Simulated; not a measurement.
**Run report: Al16Au, single-point calculation**

- system: Al16Au (slab, 17 atoms in the cell)
- method: DFT PBE+D3(BJ), scalar-relativistic, plane waves, PAW, no spin polarisation

The structure derives from an entry of the Crystallography Open Database. Figures and captions count atoms from 1; the log counts them from 0 in places.

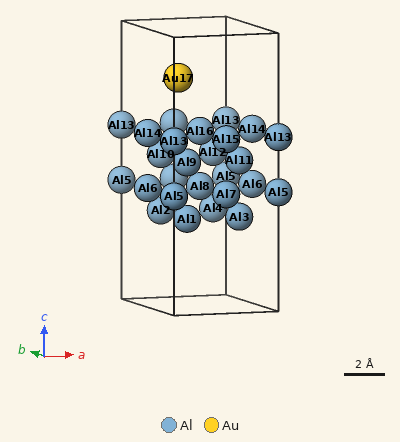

*The structure (spheres-only view of the cell of the calculation, with the vacuum cut short, seen slightly off an axis; atoms are numbered from 1 in the order of the input).*

Summary:

| quantity | value |
| --- | --- |
| outcome | converged |
| electrons treated | 67 |
| free energy | −21745.8496 eV |
| work function, top face | 5.48 eV |
| work function, bottom face | 4.12 eV |
| Fermi energy | −0.786 eV |
| gap on the k-point mesh | none (metallic) |
| work function (upper face) | 5.48 eV |
| largest force (length of the vector) | 1.235 eV/Å |
| hardware | 1 thread of Intel Xeon (Granite Rapids), 32 GiB of memory available, shared host |
| wall time | 28 s |
| peak memory | 0.98 GiB |

Remarks:

The program warns: the exchange-correlation potential is rough where the density is thin. Spin–orbit coupling is left out, which matters for Au.

Input file:
```yaml
crystal:
  lattice:
    - [5.6324246412, 0.0, 0.0]
    - [0.0, 7.9654513166, 0.0]
    - [0.0, 0.0, 21.2293510975]
  atoms:
    - { symbol: Al, position: [0.25, 0.25, 0.1884183827] }
    - { symbol: Al, position: [0.25, 0.75, 0.1884183827] }
    - { symbol: Al, position: [0.75, 0.25, 0.1884183827] }
    - { symbol: Al, position: [0.75, 0.75, 0.1884183827] }
    - { symbol: Al, position: [0.0, 0.0, 0.2547466541] }
    - { symbol: Al, position: [0.0, 0.5, 0.2547466541] }
    - { symbol: Al, position: [0.5, 0.0, 0.2547466541] }
    - { symbol: Al, position: [0.5, 0.5, 0.2547466541] }
    - { symbol: Al, position: [0.25, 0.25, 0.3240951258] }
    - { symbol: Al, position: [0.25, 0.75, 0.3240951258] }
    - { symbol: Al, position: [0.75, 0.25, 0.3240951258] }
    - { symbol: Al, position: [0.75, 0.75, 0.3240951258] }
    - { symbol: Al, position: [0.0, 0.0, 0.3876402562] }
    - { symbol: Al, position: [0.0, 0.5, 0.3876402562] }
    - { symbol: Al, position: [0.5, 0.0, 0.3876402562] }
    - { symbol: Al, position: [0.5, 0.5, 0.3876402562] }
    - { symbol: Au, position: [0.1666666667, 0.25, 0.5289540432] }
basis:
  ecutwfc: 420
kpoints:
  mp_grid: { grid: [5, 4, 1] }
hamiltonian:
  xc: pbe
  dispersion: d3bj
scf:
  occupations: { method: gaussian, width: 0.1 }
output:
  forces: true
  eigenvalues: true
  write_density: true
  write_potential: true
  elf: true
  volumetric_format: npy
efield:
  axis: 3
  dipole_correction: true
  ramp_width: 0.04
```

Launched with:
```bash
dft run input.yaml --threads 1 --pin off --max-ram 3072MiB --backend cpu --events-out ev --progress --plain --runs-dir out
```

The program's output:
```
Engine: dft, x86_64-unknown-linux-gnu
Pseudopotentials: kind: paw
Pseudopotential: Al, paw, valence charge 3, recommended cutoff 420 eV (normal), Al.paw
Pseudopotential: Au, paw, valence charge 19, recommended cutoff 420 eV (normal), Au.paw
Functional definition: PBE
  parameter kappa = 0.804
  parameter beta = 0.06672455060314922
  exchange = pbe_x(kappa = kappa, mu = beta*pi^2/3)
  correlation = pbe_c(beta = beta)
Crystal: 17 atoms, lattice volume = 952.451 Å³
Basis set: ecut = 420 eV, 18655 PW (Γ), exchange–correlation on 80×108×288 points (8 copies of the dense FFT grid, shifted against one another)
Bands: 51, of which v1, the nominal top of the filled ones, is band 34 counted from 1 (33 counted from 0)
Symmetry: 2 space group operations
Space group: Pm (ITA 6), of the structure as read, at distance tolerance 9.8e-5 Å
k-points: 9 of 20 (time reversal used)
Non-local potential: Al, projectors of the file, l = 0: 2, l = 1: 2, l = 2: 1
Non-local potential: Au, projectors of the file, l = 0: 3, l = 1: 2, l = 2: 2, l = 3: 1
PAW form: soft (Blöchl's): semilocal exchange-correlation on the pseudo side does not see the compensation charge
PAW one-centre angular grid: Al, 110 points (default); XC on 64 Gauss nodes
PAW one-centre angular grid: Au, 590 points (default); XC on 64 Gauss nodes
Initial density: superposition of atomic densities (neutral atoms: chi_scale 0, normalization atom), corrected by the library's trained network
Initial wavefunctions: pseudopotential atomic-orbital guess
Functional: x = pbe(κ = 0.804, μ = 0.2195149727645171), c = pbe(β = 0.06672455060314922)
SCF iter   1: F=—  HF=-21745.871178 eV  |F-HF|=—  |Δ(HF+E_count)|=         —  Δρ=1.93e-3  dr2=2.01e-1  ethr=1.77e-3  p=-0.299 e·Å  D=-5.68e-2 V/Å  ΔV_dip=1.21 eV  dr2_dipole=3.44e-3  V_vac-E_F(+/−)=5.21/4.00 eV  ⟨swp⟩=13.0  Hψ=2749  notcnv=0  defer=1
efield: sawtooth ramp at fractional position 0.8387 (placed from the atoms, in the widest stretch of the axis that holds none; the zero of the levels goes with the place), width 0.0400; the density the first Hamiltonian is built on has a dipole p = -0.299 e·Å; the dipole correction subtracts the counter field D = -5.68e-2 V/Å, which shifts the + side's vacuum level by +1.21 eV against the − side's; the planar-averaged density in the ramp window peaks in size at 6.1e-5 e/Å³
preconditioner: auto → LDOS  [metal: Δε(μ)=0.048 eV  Ē_g=5.561 eV  σ=0.100 eV  W_gap=0.26  n_scr=88 (ndim 8)  ℏωp=9.2 eV  f_vac=0.534  D(μ)=8.95/eV (n_scr^D=32)  β→1.0]
SCF iter   2: F=—  HF=-21745.849642 eV  |F-HF|=—  |Δ(HF+E_count)|=   2.15e-2  Δρ=7.37e-4  dr2=1.95e-2  ethr=3.00e-4  p=-0.326 e·Å  D=-6.19e-2 V/Å  ΔV_dip=1.31 eV  dr2_dipole=3.11e-3  V_vac-E_F(+/−)=5.43/4.12 eV  ⟨swp⟩=2.7  Hψ=789  notcnv=0  defer=17
SCF iter   3: F=—  HF=-21745.849565 eV  |F-HF|=—  |Δ(HF+E_count)|=   7.65e-5  Δρ=4.03e-4  dr2=3.24e-3  ethr=2.91e-5  p=-0.331 e·Å  D=-6.30e-2 V/Å  ΔV_dip=1.34 eV  dr2_dipole=4.41e-4  V_vac-E_F(+/−)=5.45/4.11 eV  ⟨swp⟩=2.1  Hψ=646  notcnv=0  defer=17
SCF iter   4: F=—  HF=-21745.849125 eV  |F-HF|=—  |Δ(HF+E_count)|=   4.40e-4  Δρ=2.31e-4  dr2=1.22e-3  ethr=4.84e-6  p=-0.336 e·Å  D=-6.38e-2 V/Å  ΔV_dip=1.35 eV  dr2_dipole=2.69e-4  V_vac-E_F(+/−)=5.47/4.12 eV  ⟨swp⟩=2.1  Hψ=686  notcnv=0  defer=17
SCF iter   5: F=—  HF=-21745.848983 eV  |F-HF|=—  |Δ(HF+E_count)|=   1.42e-4  Δρ=3.62e-5  dr2=5.15e-5  ethr=1.82e-6  p=-0.337 e·Å  D=-6.39e-2 V/Å  ΔV_dip=1.36 eV  dr2_dipole=2.01e-5  V_vac-E_F(+/−)=5.48/4.12 eV  ⟨swp⟩=2.0  Hψ=484  notcnv=0  defer=17
SCF iter   6: F=—  HF=-21745.849632 eV  |F-HF|=—  |Δ(HF+E_count)|=   6.49e-4  Δρ=1.23e-5  dr2=7.38e-6  ethr=7.68e-8  p=-0.337 e·Å  D=-6.40e-2 V/Å  ΔV_dip=1.36 eV  dr2_dipole=3.44e-6  V_vac-E_F(+/−)=5.48/4.12 eV  ⟨swp⟩=2.0  Hψ=657  notcnv=0  defer=14
SCF iter   7: F=—  HF=-21745.849633 eV  |F-HF|=—  |Δ(HF+E_count)|=   9.76e-7  Δρ=4.94e-6  dr2=9.46e-7  ethr=1.10e-8  p=-0.337 e·Å  D=-6.41e-2 V/Å  ΔV_dip=1.36 eV  dr2_dipole=2.35e-7  V_vac-E_F(+/−)=5.48/4.12 eV  ⟨swp⟩=2.6  Hψ=594  notcnv=0  defer=14
SCF iter   8: F=-21745.849633 eV  HF=-21745.849633 eV  |F-HF|=1.61e-8  |Δ(HF+E_count)|=   5.05e-7  Δρ=1.68e-6  dr2=8.75e-8  ethr=1.49e-10  p=-0.337 e·Å  D=-6.41e-2 V/Å  ΔV_dip=1.36 eV  dr2_dipole=1.44e-8  V_vac-E_F(+/−)=5.48/4.12 eV  ⟨swp⟩=27.6  Hψ=4705  notcnv=0
SCF 1 converged in 8 iterations: F = -21745.849633 eV  dr2 = 8.75e-8
  greatest PAW one-centre occupation: 1.000 electrons in one spin orbital (limit 2), on the Au atom at site 16 (counted from 0), in its partial waves of l = 0
```

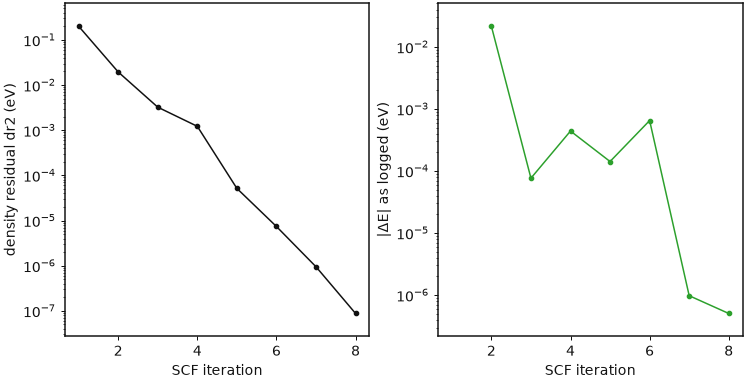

*Convergence of the self-consistent field: density residual dr2 and size of the energy change against the SCF iteration.*

The residual falls at every step.

```
WARN: The output density's exchange-correlation potential varies sharply where the density is thin. Do not read a vacuum level from v_tot or v_xc, or from such a field of the output density. On a cell that repeats whose density bears no net charge and no dipole along the vacuum's axis use v_es (v_loc + v_h of the components); under efield.dipole_correction with no amplitude use v_es + v_field, which holds any external_charges[].barrier, or the levels of the report's work_function block, which leave it out; under a non-zero efield.amplitude the vacuum is tilted and has no level; on a cell that repeats and bears such a dipole with no correction it is tilted too, and efield.dipole_correction with no amplitude gives each side of its ramp a level where efield: is served; in a cell that repeats whose density bears a net charge (total_charge, or a fill off its count) it is curved and has none; of a slab under crystal.periodic whose density bears no net charge use v_es, which has a level on each side, short of where the two are joined; of another it falls or rises all the way out and has none; of a slab beside external_charges read slab_vacuum_level instead, which it has where they leave it neutral. The grid or the basis barely resolves most such structure, and the values can differ between equally converged runs; as a rule a tighter scf.convergence.dr2_threshold does not remove it. Where the density itself ripples (under the LDA too) a higher basis.ecutwfc lessens it. The files hold the spikes' plane waves up to the density's cutoff. Files: v_tot_of_output_density and the like, and their columns of v_z.tsv (output.write_potential); v_xc_of_output_density and the like, and their columns of v_comp_z.tsv (output.write_potential_components). Measured: with its Gaussian average of σ = 0.25 Å subtracted twice, the exchange-correlation potential is over 0.1 eV at 544 of the grid points where the equally averaged density (valence and model cores) is under 1e-3 e/Å³, and 0.365 eV at the most among them, at an averaged density of 9.9e-4 e/Å³. The input density's (outcome.potential() and, of a run that writes arrays, v_tot and v_xc) is over 0.1 eV, so measured, at 536 points of its own thin density, 0.365 eV at the most. See output.write_potential in the manual, Limitations
SCF converged after 8 iterations
Free energy (F): -21745.849633 eV
Harris-Foulkes:  -21745.849633 eV  (|F-HF|=1.61e-8)
Internal energy: -21745.793972 eV  (E = F + TS)
E sigma→0 (E₀):  -21745.821803 eV
Entropy (-TS):   -0.055661 eV (-3.274 meV/atom)
Fermi energy:    -0.786397 eV
Dipole field:    D = -0.064150 V/Å  (p = -0.337657 e·Å, saw-weighted, corrected)
Work function:   Φ+ = 5.4771 eV   Φ− = 4.1152 eV
Levels:          The Fermi level and band energies are counted from a zero that moves with the ramp; work functions are not
--- Per-component energies (eV) ---
  E_band       = -791.282560
  E_kinetic    = 947.751613
  E_local      = -14472.543908  (includes V_loc(G=0)·N_el)
  E_nonlocal   = 244.042370
  E_hartree    = 6814.373734
  E_xc         = -847.273412
  E_vxc        = -715.819590  (∫ρ·V_xc dr)
  E_paw        = -17185.438258  (= ΣΔE_a)
  E_vpaw       = -423.305413  (= ΣTr[D̂ρ^β])
  E_aug_tail   = 0.001399  (compensation charges beyond the density's cutoff)
  E_efield     = 0.010830  (sawtooth field / dipole correction)
  E_vefield    = -0.145908  (∫n·V_field dr)
  E_ewald      = 2756.868539
  E_disp       = -3.586879  (pairwise vdW)
  E_smearing   = -0.055661  (= −TS)
  E_closure    = 0.000000  (closes the sum)
  Σ components = -21745.849633   (vs F -21745.849633, Δ=0.00e0)
--- Forces (eV/Å), atoms counted from 1 ---
  atom   1  Al    -0.02007326     0.00000000     0.16438702
  atom   2  Al     0.03510273     0.00000000     0.12390953
  atom   3  Al     0.02394753     0.00000000     0.16200450
  atom   4  Al    -0.03464817     0.00000000     0.10246479
  atom   5  Al    -0.05926112    -0.01625529    -0.12590249
  atom   6  Al    -0.05926112     0.01625529    -0.12590249
  atom   7  Al     0.05977936    -0.05050915    -0.09028265
  atom   8  Al     0.05977936     0.05050915    -0.09028265
  atom   9  Al     0.02202097     0.00000000    -0.08917137
  atom  10  Al     0.03930896     0.00000000     0.03158855
  atom  11  Al    -0.00732046     0.00000000    -0.04777918
  atom  12  Al    -0.03040809     0.00000000    -0.08675431
  atom  13  Al     0.05983733     0.27316554     0.49469798
  atom  14  Al     0.05983733    -0.27316554     0.49469798
  atom  15  Al    -0.02817981     0.06276032     0.15719372
  atom  16  Al    -0.02817981    -0.06276032     0.15719372
  atom  17  Au    -0.09227747     0.00000000    -1.23200373
  max |Σ_I F_I| component: 5.89e-5 eV/Å
--- Band table (eV; the first three rows and the last of 9) ---
  k-point 0: bands = ["-103.5036", "-55.0249", "-54.9743", "-54.9504", "-11.2189", "-8.9660", "-8.9160", "-8.7680", "-6.6810", "-6.6493", "-6.5364", "-6.4897", "-5.4177", "-4.6583", "-4.6400", "-4.2947", "-4.2564", "-4.2511", "-4.2063", "-3.2196", "-3.1760", "-2.8827", "-2.5252", "-2.4915", "-2.4546", "-2.1297", "-2.1182", "-2.1063", "-2.0610", "-2.0418", "-1.5079", "-1.4556", "-1.3285", "-1.0416", "-0.8620", "-0.7303", "-0.5667", "0.4941", "0.4944", "0.7934", "1.1309", "1.2535", "1.2759", "1.3013", "1.3481", "1.3889", "1.7444", "2.2624", "2.2986", "2.9613", "3.0906"]
  k-point 1: bands = ["-103.5036", "-55.0249", "-54.9743", "-54.9504", "-11.0746", "-9.9279", "-8.6301", "-7.8438", "-7.2869", "-6.5416", "-6.5101", "-5.4385", "-5.4164", "-5.4118", "-5.3015", "-4.3262", "-4.1263", "-4.1207", "-3.9152", "-3.3976", "-3.3810", "-2.8767", "-2.8359", "-2.4445", "-2.3496", "-2.1408", "-2.1137", "-2.0580", "-2.0569", "-1.9934", "-1.8446", "-1.0777", "-0.7959", "-0.7574", "-0.7489", "-0.6677", "0.0137", "0.0618", "0.0833", "0.3579", "0.4929", "0.5388", "1.1681", "1.2614", "1.8396", "2.0669", "2.1033", "2.3428", "2.3921", "2.4680", "2.5147"]
  k-point 2: bands = ["-103.5036", "-55.0249", "-54.9743", "-54.9505", "-10.6464", "-10.6392", "-8.2263", "-8.2234", "-6.1297", "-6.1209", "-6.0991", "-6.0916", "-6.0679", "-6.0628", "-5.0385", "-5.0097", "-3.7521", "-3.7450", "-3.7427", "-3.7385", "-3.4758", "-3.4611", "-2.3081", "-2.2380", "-2.1220", "-2.1032", "-2.0577", "-2.0487", "-1.7910", "-1.6647", "-1.6622", "-1.6167", "-1.6102", "-0.9766", "-0.4786", "-0.4709", "-0.4175", "-0.3697", "0.3976", "0.5364", "0.9409", "0.9438", "0.9563", "0.9606", "1.2380", "1.6032", "2.4444", "2.4719", "2.4763", "2.5148", "2.8604"]
  k-point 8: bands = ["-103.5036", "-55.0249", "-54.9743", "-54.9504", "-9.9086", "-9.9014", "-8.9923", "-8.9849", "-7.4958", "-7.4928", "-6.5908", "-6.5871", "-5.3569", "-5.3529", "-4.4833", "-4.4797", "-4.3216", "-4.2904", "-3.4502", "-3.4147", "-2.7971", "-2.7686", "-2.1915", "-2.1782", "-2.1132", "-2.0696", "-2.0522", "-1.9050", "-1.8786", "-1.8702", "-1.8581", "-1.5511", "-1.2364", "-0.7533", "-0.2312", "-0.0859", "0.5557", "0.5633", "0.7758", "0.7823", "1.1313", "1.2178", "1.8314", "1.8402", "1.8631", "2.0726", "2.4880", "2.4950", "2.9039", "2.9262", "3.2426"]
```

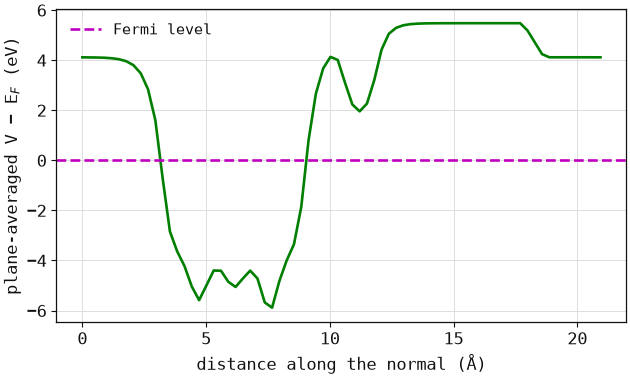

*Plane average of the electrostatic potential energy of an electron across the cell, from the Fermi level.*

The vacuum level lies 5.48 eV above the Fermi level on the upper side and 4.12 eV on the lower.

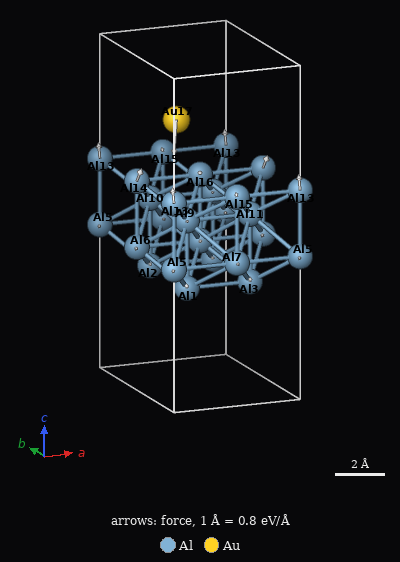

*Forces on the atoms as white arrows (ball-and-stick view of the cell of the calculation, with the vacuum cut short, seen slightly off an axis; atoms are numbered from 1 in the order of the input); the smallest are left out.*

The largest act on Au17 (1.24 eV/Å); Al13, Al14 (0.57 eV/Å). The geometry is not a stationary point of this energy.

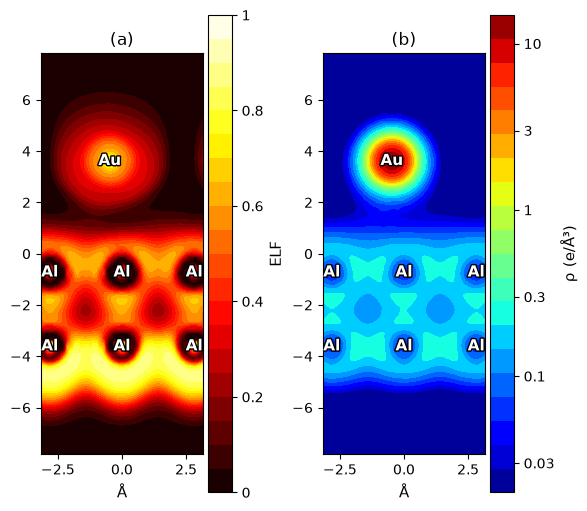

*(a) ELF; (b) valence electron density on the (010) plane of the calculation cell, a cut from vacuum to vacuum.*

Atoms in the plane: Al and Au. Al–Al (2.82 Å): ρ at the midpoint is about 0.22 e/Å³; the ELF is about 0.80 at the midpoint (no shared electron pair). The density dies away to nearly zero in the vacuum. The strong features right at Au lie inside the PAW spheres (semicore, d or f shells) and say nothing about bonding. In a PAW calculation such maps are meaningful between the atoms, not at the nuclei.

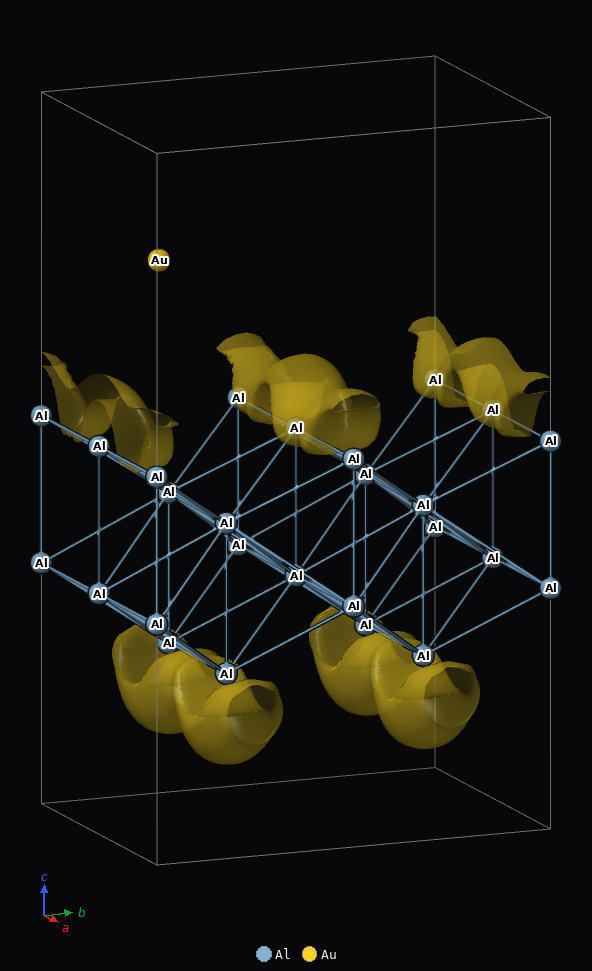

*Isosurface of the electron localisation function at 0.75 (yellow), seen slightly off an axis. Only the valence region is drawn (cores and ρ < 0.01 e/Å³ removed). Sticks mark near contacts.*

Counts are for one cell; the picture repeats the cell along the surface.  Values along some short contacts: Al–Al (2.79 Å): the ELF peaks at about 0.70 between the atoms.
